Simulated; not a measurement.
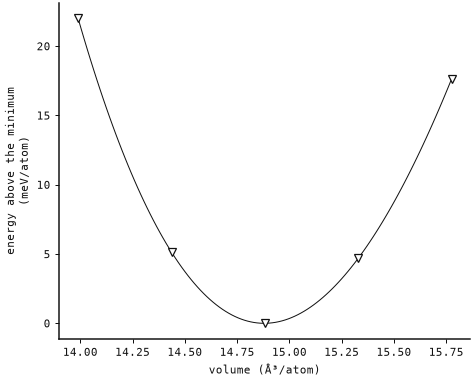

The figure shows the energy above the minimum against volume for CaSi₂Ni₂, space group I4/mmm (No. 139).

The given structure:
```yaml
crystal:
  lattice:
    - [-1.96870, 1.96870, 4.79979]
    - [1.96870, -1.96870, 4.79979]
    - [1.96870, 1.96870, -4.79979]
  atoms:
    - { symbol: Ca, position: [0.00000, 0.00000, 0.00000] }
    - { symbol: Si, position: [0.37013, 0.37013, 0.00000] }
    - { symbol: Si, position: [0.62987, 0.62987, 0.00000] }
    - { symbol: Ni, position: [0.25000, 0.75000, 0.50000] }
    - { symbol: Ni, position: [0.75000, 0.25000, 0.50000] }
```

Method: third-order Birch-Murnaghan fit to density functional energies at scaled volumes of the given relaxed cell, shape and atoms relaxed at each volume (as far as symmetry leaves them free); energies count from the fitted minimum; plane waves with PAW datasets, Γ-centred k mesh. Level: PBEsol, no spin polarisation.

```tsv
setting	value
wave cutoff	420 eV
k mesh	12×12×12
occupations	Gaussian
smearing width	0.1 eV
```

From this curve and the settings, what does the calculation give for the pressure at the same points?

The pressure falls from 8.38 GPa at volume 13.989 Å³/atom to −5.89 GPa at 15.775 Å³/atom, and changes sign near 14.88 Å³/atom.

```tsv
volume (Å³/atom)	pressure (GPa)
13.989	8.38
14.436	3.84
14.882	0.00
15.329	-3.22
15.775	-5.89
```

Note: no spin polarisation, a magnetic state may lie lower.

Wall time of the runs with 5 atoms in the input, where recorded: PBEsol fixed-volume relaxation (4 runs), 1.9 to 2.2 min each; PBEsol cell relaxation, 3.1 min. They ran on one thread of Arm Neoverse V1. Launch command: `dft run input.yaml --threads 1 --pin off --max-ram 2560MiB --backend cpu --events-out ev --progress --plain --runs-dir out`. This isn't a like-for-like benchmark. The hosts were shared, and the program was a development build.
